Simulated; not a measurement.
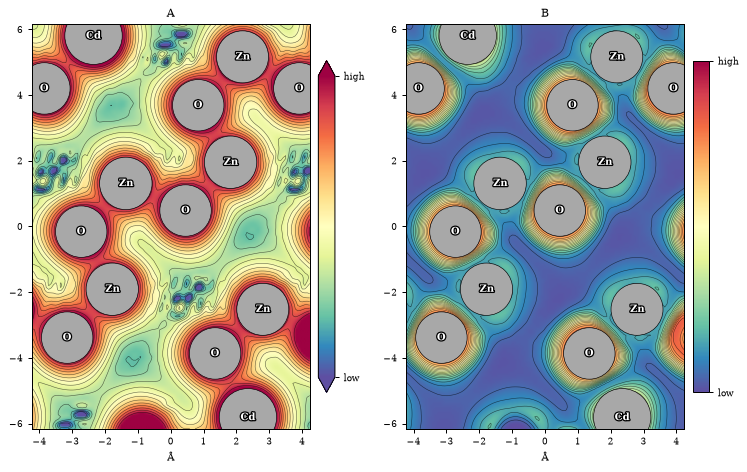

Zn17CdO18 (cell charge −1, with a compensating background) (cell with a defect): 2 fields on the (11̄0) plane of the calculation cell, with unlabelled colour scales. Grey discs cover the atomic cores.

Spin-polarised.

Level of theory: DFT PBE, scalar-relativistic, plane waves, PAW.

Which field does each panel show? The fields are: electron localisation function and valence pseudo-density.

Answer. Panel A: valence pseudo-density. Panel B: electron localisation function. From the grid: Zn–O (2.00 Å): the density is about 0.57 e/Å³ at the midpoint; the ELF peaks at about 0.85 in the valence shell of O, 0.6 Å from its nucleus, and is about 0.25 at the midpoint (no localised pair shows between them). Cd–O (2.19 Å): ρ is about 0.52 e/Å³ halfway; the ELF peaks at about 0.80 in the valence shell of O, 0.6 Å from its nucleus, and drops to about 0.10 between the two atoms (no localised pair shows between them).

Cost: the PBE relaxation behind this (36 atoms in its input) took 3.1 min on 4 threads of Arm Neoverse V2, with a peak memory of 2.1 GiB. The host was shared with other jobs. The program was a development build.
